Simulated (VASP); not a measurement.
# TiPbO$_{3}$: band-structure run (part 2 of 3)

The same run, continued: TiPbO$_{3}$ (5 atoms in the cell); Kohn-Sham DFT of a periodic cell, PBE, spin-orbit coupling, VASP PAW PBE potentials, recommended, no spin polarisation (VASP 6.6.1); cutoff 520 eV, 6×6×6 k-mesh, Gaussian smearing of 0.03 eV. The structure derives from an entry of the Crystallography Open Database.

Geometry of the input (Å; fractional positions):
```
3.8769  0.0000  0.0000
0.0000  3.8769  -0.0000
0.0000  -0.0000  4.1766
Ti 0.5000  0.5000  0.5365
Pb 0.0000  1.0000  0.9991
O  0.5000  0.5000  0.1111
O  0.5000  0.0000  0.6173
O  0.0000  0.5000  0.6173
```

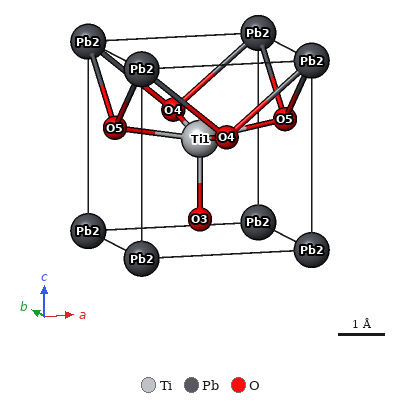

Fig. 1: The structure as given in the input (ball-and-stick view of the cell of the calculation, seen slightly off an axis; atoms are numbered from 1 in the order of the input). An atom can appear more than once, as a periodic image.

### Parts of OUTCAR, continued
```
  position of ions in fractional coordinates (direct lattice)
     0.500000000  0.500000000  0.536496733
     0.000000000  0.000000000  0.999127822
     0.500000000  0.500000000  0.111073950
     0.500000000  0.000000000  0.617250747
     0.000000000  0.500000000  0.617250747

  ion indices of the primitive-cell ions
   primitive index   ion index
                 1           1
                 2           2
                 3           3
                 4           4
                 5           5

----------------------------------------------------------------------------------------

 KPOINTS: Automatic mesh

Automatic generation of k-mesh.
 Grid dimensions read from file:
 generate k-points for:    6    6    6

 Generating k-lattice:

  Cartesian coordinates                     Fractional coordinates (reciprocal lattice)
     0.042990121  0.000000000  0.000000000     0.166666667  0.000000000  0.000000000
     0.000000000  0.042990121  0.000000000     0.000000000  0.166666667  0.000000000
     0.000000000  0.000000000  0.039905128     0.000000000  0.000000000  0.166666667

  Length of vectors
     0.042990121  0.042990121  0.039905128

  Shift w.r.t. Gamma in fractional coordinates (k-lattice)
     0.000000000  0.000000000  0.000000000

 Subroutine IBZKPT returns following result:
 ===========================================

 Found     60 irreducible k-points:

 Following reciprocal coordinates:
            Coordinates               Weight
  0.000000  0.000000  0.000000      1.000000
  0.166667  0.000000  0.000000      4.000000
  0.333333  0.000000  0.000000      4.000000
  0.500000  0.000000  0.000000      2.000000
  0.166667  0.166667  0.000000      4.000000
  0.333333  0.166667  0.000000      8.000000
  0.500000  0.166667  0.000000      4.000000
  0.333333  0.333333  0.000000      4.000000
  0.500000  0.333333  0.000000      4.000000
  0.500000  0.500000  0.000000      1.000000
  0.000000  0.000000  0.166667      1.000000
  0.000000  0.000000 -0.166667      1.000000
  0.166667  0.000000  0.166667      4.000000
 -0.166667  0.000000 -0.166667      4.000000
  0.333333  0.000000  0.166667      4.000000
 -0.333333  0.000000 -0.166667      4.000000
  0.500000  0.000000  0.166667      2.000000
  0.500000  0.000000 -0.166667      2.000000
  0.166667  0.166667  0.166667      4.000000
 -0.166667 -0.166667 -0.166667      4.000000
  0.333333  0.166667  0.166667      8.000000
 -0.333333 -0.166667 -0.166667      8.000000
  0.500000  0.166667  0.166667      4.000000
  0.500000 -0.166667 -0.166667      4.000000
 [... further k-points ...]
   k-points           NKPTS =     60   k-points in BZ     NKDIM =     60   number of bands    NBANDS=     59
   number of dos      NEDOS =    301   number of ions     NIONS =      5
   total plane-waves  NPLWV =  28800
   dimension x,y,z NGX =    30 NGY =   30 NGZ =   32
   dimension x,y,z NGXF=    60 NGYF=   60 NGZF=   64
   ions per type =               1   1   3
   NGX,Y,Z   is equivalent  to a cutoff of  12.86, 12.86, 12.74 a.u.
   NGXF,Y,Z  is equivalent  to a cutoff of  25.73, 25.73, 25.47 a.u.
 SYSTEM =  unknown system
   PREC   = accura    normal or accurate (medium, high low for compatibility)
   ISTART =      0    job   : 0-new  1-cont  2-samecut
   ICHARG =      2    charge: 1-file 2-atom 10-const
   ISPIN  =      1    spin polarized calculation?
   LNONCOLLINEAR =      T non collinear calculations
   LSORBIT =      T    spin-orbit coupling
   LASPH  =      T    aspherical Exc in radial PAW
   ENCUT  =  520.0 eV  38.22 Ry    6.18 a.u.   7.21  7.21  7.77*2*pi/ulx,y,z
   NELM   =     80;   NELMIN=  2; NELMDL= -5     # of ELM steps
   EDIFF  = 0.1E-05   stopping-criterion for ELM
   LREAL  =      F    real-space projection
   EDIFFG = 0.1E-04   stopping-criterion for IOM
   NSW    =      0    number of steps for IOM
   IBRION =     -1    ionic relax: 0-MD 1-quasi-New 2-CG
   NFREE  =      0    steps in history (QN), initial steepest desc. (CG)
   ISIF   =      2    stress and relaxation
   ISYM   =      2    0-nonsym 1-usesym 2-fastsym
   POTIM  = 0.5000    time-step for ionic-motion
   TEBEG  =    0.0;   TEEND  =   0.0 temperature during run
   PSTRESS=    0.0 pullay stress
   NELECT =      44.0000    total number of electrons
   NUPDOWN=      -1.0000    fix difference up-down
   EMIN   =  10.00;   EMAX   =-10.00  energy-range for DOS
   EFERMI =   0.00;   METHOD = LEGACY
   ISMEAR =     0;   SIGMA  =   0.03  broadening in eV -4-tet -1-fermi 0-gaus
   EFERMI_NEDOS =   21; number of points for ismear=-14 and -15
   IALGO  =     38    algorithm
   IMIX   =      4    mixing-type and parameters
     AMIX     =   0.40;   BMIX     =  1.00
     AMIX_MAG =   1.60;   BMIX_MAG =  1.00
  volume/ion in A,a.u.               =      12.55        84.72
  Fermi-wavevector in a.u.,A,eV,Ry     =   1.454227  2.748091 28.773292  2.114777
  Thomas-Fermi vector in A             =   2.571402
   LORBIT       =     11    0 simple, 1 ext, 2 COOP (PROOUT), +10 PAW based schemes
   GGA     = PE    functional components
   LHFCALC =     F    Hartree Fock is set to
   AEXX    =    0.0000 exact exchange contribution
   IVDW    =     0    specifies the selected vdW correction
   LEPSILON=     F    determine dielectric tensor
   LRPA    =     F    only Hartree local field effects (RPA)
 Gauss-broadening in eV      SIGMA  =   0.03
  energy-cutoff  :      520.00
  volume of cell :       62.77
 maximum number of plane-waves:      3412
 NGX is ok and might be reduce to    30
   NGX = 15   NGY = 15   NGZ = 15

 number of electron      44.0000012 magnetization       0.0000000      0.0000000      0.0000000

 number of electron      44.0000013 magnetization      -0.0000000     -0.0000000      0.0000000

 number of electron      44.0000013 magnetization      -0.0000000     -0.0000000     -0.0000000

 number of electron      44.0000013 magnetization      -0.0000000      0.0000000      0.0000000

 Free energy of the ion-electron system (eV)
  ---------------------------------------------------
  ext. energy  EPLUGINS =         0.00000000
  ---------------------------------------------------
  free energy    TOTEN  =       -38.12454654 eV

  energy without entropy =      -38.12454654  energy(sigma->0) =      -38.12454654

 E-fermi :   6.5130     XC(G=0): -11.3833     alpha+bet :-13.9709

 val. band max:        6.2364356180   @ k =   0.5000   0.0000   0.0000
 cond. band min:       7.9174225856   @ k =   0.0000   0.0000   0.5000
 fundamental gap:      1.6809869677
 Fermi energy:         6.5130098807

 k-point     1 :       0.0000    0.0000    0.0000
  band No.  band energies     occupation
      1     -50.6313      1.00000
      2     -50.6313      1.00000
      3     -27.3385      1.00000
      4     -27.3385      1.00000
      5     -26.7237      1.00000
      6     -26.7237      1.00000
      7     -26.6510      1.00000
      8     -26.6510      1.00000
      9     -12.0054      1.00000
     10     -12.0054      1.00000
     11     -11.1920      1.00000
     12     -11.1920      1.00000
     13     -10.9934      1.00000
     14     -10.9934      1.00000
     15     -10.4557      1.00000
     16     -10.4557      1.00000
     17     -10.4316      1.00000
     18     -10.4316      1.00000
     19      -8.2403      1.00000
     20      -8.2403      1.00000
     21      -8.2201      1.00000
     22      -8.2201      1.00000
     23      -8.1603      1.00000
     24      -8.1603      1.00000
     25       0.0822      1.00000
     26       0.0822      1.00000
     27       2.0967      1.00000
     28       2.0967      1.00000
     29       2.2556      1.00000
     30       2.2556      1.00000
     31       2.6457      1.00000
     32       2.6457      1.00000
     33       3.8486      1.00000
     34       3.8486      1.00000
     35       3.8890      1.00000
     36       3.8890      1.00000
     37       4.2405      1.00000
     38       4.2405      1.00000
     39       4.3418      1.00000
     40       4.3418      1.00000
     41       4.7508      1.00000
     42       4.7508      1.00000
     43       4.8039      1.00000
     44       4.8039      1.00000
     45       7.9207      0.00000
     46       7.9207      0.00000
     47       9.0151      0.00000
     48       9.0151      0.00000
     49       9.0721      0.00000
     50       9.0721      0.00000
     51      10.4020      0.00000
     52      10.4020      0.00000
     53      10.6573      0.00000
     54      10.6573      0.00000
     55      11.7392      0.00000
     56      11.7392      0.00000

 k-point     2 :       0.1667    0.0000    0.0000
  band No.  band energies     occupation
      1     -50.6309      1.00000
      2     -50.6309      1.00000
      3     -27.3450      1.00000
      4     -27.3410      1.00000
      5     -26.7301      1.00000
      6     -26.7250      1.00000
      7     -26.6598      1.00000
      8     -26.6592      1.00000
      9     -11.8827      1.00000
     10     -11.8759      1.00000
     11     -11.2140      1.00000
     12     -11.1271      1.00000
     13     -11.0190      1.00000
     14     -10.9029      1.00000
     15     -10.5606      1.00000
     16     -10.5069      1.00000
     17     -10.3732      1.00000
     18     -10.3639      1.00000
     19      -8.2704      1.00000
     20      -8.2603      1.00000
     21      -8.2261      1.00000
     22      -8.1858      1.00000
     23      -8.1696      1.00000
     24      -8.1339      1.00000
     25      -0.2926      1.00000
     26      -0.2875      1.00000
     27       2.0944      1.00000
     28       2.1851      1.00000
     29       2.2912      1.00000
     30       2.3247      1.00000
     31       2.5331      1.00000
     32       2.5461      1.00000
     33       3.8990      1.00000
     34       3.9002      1.00000
     35       3.9758      1.00000
     36       3.9938      1.00000
     37       4.2582      1.00000
     38       4.2585      1.00000
     39       4.3450      1.00000
     40       4.3493      1.00000
     41       4.4051      1.00000
     42       4.4102      1.00000
     43       4.7254      1.00000
     44       4.8343      1.00000
     45       8.3589      0.00000
     46       8.3617      0.00000
     47       8.7559      0.00000
     48       8.7784      0.00000
     49       9.0736      0.00000
     50       9.0749      0.00000
     51      10.5853      0.00000
     52      10.5886      0.00000
     53      11.0374      0.00000
     54      11.0596      0.00000
     55      11.2469      0.00000
     56      11.6777      0.00000

 k-point     3 :       0.3333    0.0000    0.0000
  band No.  band energies     occupation
      1     -50.6301      1.00000
      2     -50.6301      1.00000
      3     -27.3546      1.00000
      4     -27.3505      1.00000
      5     -26.7417      1.00000
      6     -26.7356      1.00000
      7     -26.6729      1.00000
      8     -26.6715      1.00000
      9     -11.6273      1.00000
     10     -11.6127      1.00000
     11     -11.1674      1.00000
     12     -11.0452      1.00000
     13     -10.9849      1.00000
     14     -10.8151      1.00000
     15     -10.6438      1.00000
     16     -10.5721      1.00000
     17     -10.3399      1.00000
     18     -10.3398      1.00000
     19      -8.2988      1.00000
     20      -8.2750      1.00000
     21      -8.2286      1.00000
     22      -8.1960      1.00000
     23      -8.1498      1.00000
     24      -8.1088      1.00000
     25      -0.8229      1.00000
     26      -0.8208      1.00000
     27       1.7822      1.00000
     28       1.7902      1.00000
     29       2.4011      1.00000
     30       2.5097      1.00000
     31       2.5806      1.00000
     32       2.6196      1.00000
     33       3.6319      1.00000
     34       3.6923      1.00000
     35       3.7431      1.00000
     36       3.7627      1.00000
     37       3.9806      1.00000
     38       3.9867      1.00000
     39       4.1312      1.00000
     40       4.1427      1.00000
     41       4.3928      1.00000
     42       4.3972      1.00000
     43       5.4218      1.00000
     44       5.5626      1.00000
     45       9.0554      0.00000
     46       9.0610      0.00000
     47       9.1275      0.00000
     48       9.1387      0.00000
     49       9.1533      0.00000
     50       9.1762      0.00000
     51       9.9666      0.00000
     52      10.0366      0.00000
     53      10.5201      0.00000
     54      10.5413      0.00000
     55      11.5501      0.00000
     56      11.6527      0.00000

 k-point     4 :       0.5000    0.0000    0.0000
  band No.  band energies     occupation
      1     -50.6296      1.00000
      2     -50.6296      1.00000
      3     -27.3576      1.00000
      4     -27.3576      1.00000
      5     -26.7458      1.00000
      6     -26.7458      1.00000
      7     -26.6764      1.00000
      8     -26.6764      1.00000
      9     -11.4988      1.00000
     10     -11.4988      1.00000
     11     -11.0477      1.00000
     12     -11.0477      1.00000
     13     -10.8784      1.00000
     14     -10.8784      1.00000
     15     -10.6303      1.00000
     16     -10.6303      1.00000
     17     -10.3449      1.00000
     18     -10.3449      1.00000
     19      -8.2904      1.00000
     20      -8.2904      1.00000
     21      -8.2243      1.00000
     22      -8.2243      1.00000
     23      -8.1171      1.00000
     24      -8.1171      1.00000
     25      -1.0213      1.00000
     26      -1.0213      1.00000
     27       1.4697      1.00000
     28       1.4697      1.00000
     29       2.7067      1.00000
     30       2.7067      1.00000
     31       2.8804      1.00000
     32       2.8804      1.00000
     33       3.1626      1.00000
     34       3.1626      1.00000
     35       3.3267      1.00000
     36       3.3267      1.00000
     37       4.0261      1.00000
     38       4.0261      1.00000
     39       4.0615      1.00000
     40       4.0615      1.00000
     41       4.4203      1.00000
     42       4.4203      1.00000
     43       6.2364      1.00000
     44       6.2364      1.00000
     45       9.0114      0.00000
     46       9.0114      0.00000
     47       9.1649      0.00000
     48       9.1649      0.00000
     49       9.4454      0.00000
     50       9.4454      0.00000
     51       9.6034      0.00000
     52       9.6034      0.00000
     53      10.4021      0.00000
     54      10.4021      0.00000
     55      11.6467      0.00000
     56      11.6467      0.00000

 k-point     5 :       0.1667    0.1667    0.0000
  band No.  band energies     occupation
      1     -50.6305      1.00000
      2     -50.6305      1.00000
      3     -27.3501      1.00000
      4     -27.3446      1.00000
      5     -26.7333      1.00000
      6     -26.7269      1.00000
      7     -26.6692      1.00000
      8     -26.6692      1.00000
      9     -11.7650      1.00000
     10     -11.7472      1.00000
     11     -11.2242      1.00000
     12     -11.0920      1.00000
     13     -10.9828      1.00000
     14     -10.8989      1.00000
     15     -10.5984      1.00000
     16     -10.4721      1.00000
     17     -10.4480      1.00000
     18     -10.2712      1.00000
     19      -8.2849      1.00000
     20      -8.2448      1.00000
     21      -8.2432      1.00000
     22      -8.1835      1.00000
     23      -8.1491      1.00000
     24      -8.1184      1.00000
     25      -0.5599      1.00000
     26      -0.5556      1.00000
     27       2.1247      1.00000
     28       2.1388      1.00000
     29       2.3258      1.00000
     30       2.3681      1.00000
     31       2.5111      1.00000
     32       2.5314      1.00000
     33       3.4327      1.00000
     34       3.4357      1.00000
     35       3.6517      1.00000
     36       3.7097      1.00000
     37       4.2718      1.00000
     38       4.2826      1.00000
     39       4.3498      1.00000
     40       4.3641      1.00000
     41       4.7246      1.00000
     42       4.7383      1.00000
     43       4.9366      1.00000
     44       5.0049      1.00000
     45       8.5662      0.00000
     46       8.5949      0.00000
     47       8.7582      0.00000
     48       8.7592      0.00000
     49       8.8903      0.00000
     50       8.8998      0.00000
     51      10.7576      0.00000
     52      10.7822      0.00000
     53      10.9536      0.00000
     54      11.2962      0.00000
     55      11.5066      0.00000
     56      11.5229      0.00000

 [... the levels of 18 k-points are left out ...]
```

The PBE band structure with spin-orbit coupling behind this (5 atoms in its input) took 12 min (wall time) on 2 MPI ranks of Intel Xeon Platinum 8488C (Sapphire Rapids). Command: `mpirun -np 2 vasp_ncl > vasp.out`. The host was shared with other jobs, which can slow a run.
